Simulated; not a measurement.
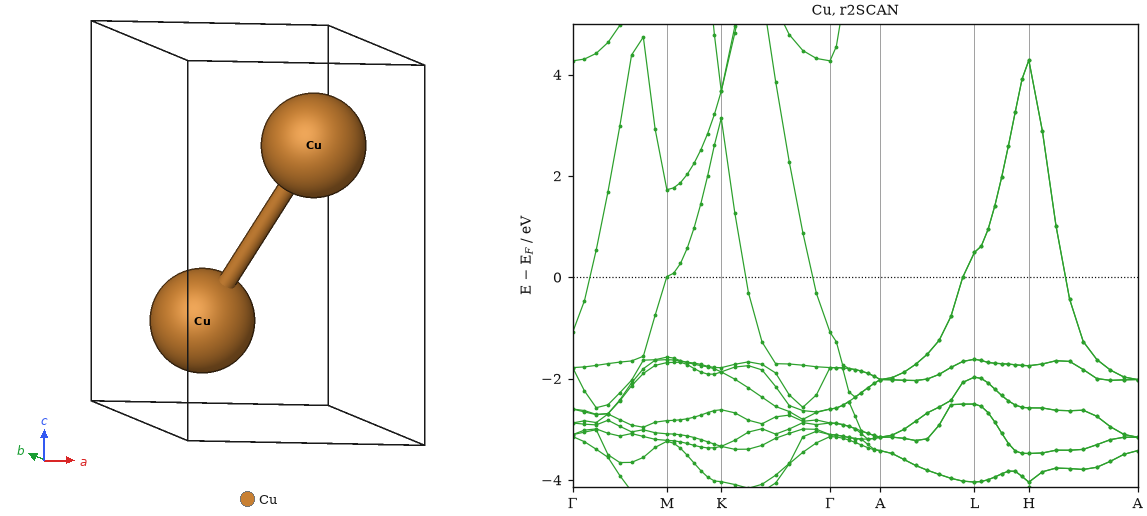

Band structure, beside the structure. Energies are counted from the Fermi level. The path runs straight from each named point to the next.

System: hcp Cu, space group P6_3/mmc (No. 194), 2 atoms in the cell.

```cif
data_structure
_symmetry_space_group_name_H-M 'P6_3/mmc'
_symmetry_Int_Tables_number 194
_cell_length_a 2.5341
_cell_length_b 2.5341
_cell_length_c 4.1126
_cell_angle_alpha 90.000
_cell_angle_beta 90.000
_cell_angle_gamma 120.000
_cell_volume 22.87
loop_
_atom_site_label
_atom_site_type_symbol
_atom_site_symmetry_multiplicity
_atom_site_Wyckoff_symbol
_atom_site_fract_x
_atom_site_fract_y
_atom_site_fract_z
_atom_site_occupancy
Cu1 Cu 2 c 0.66667 0.33333 0.75000 1
```

Method: r2SCAN, all-electron LAPW, no spin polarisation, no spin-orbit coupling, 12×12×7 k mesh, Fermi-Dirac smearing of 0.05 eV.

> Does this material conduct, going by its bands?

A metal: 2 bands cross the Fermi level along this path.

This isn't the form of Cu at room conditions, which is fcc. Bands are joined in order of energy, so crossings between the computed points show as kinks or gaps.

Time and hardware: the r2SCAN band structure behind this (2 atoms in its input) took 12 s of wall time on one thread of Intel Xeon 6975P-C (Granite Rapids), with a peak memory of 0.47 GiB. The command was `dft run input.yaml --threads 1 --pin off --max-ram 3072MiB --backend cpu --events-out ev --progress --plain --runs-dir out`. The host was shared, and the program was a development build.
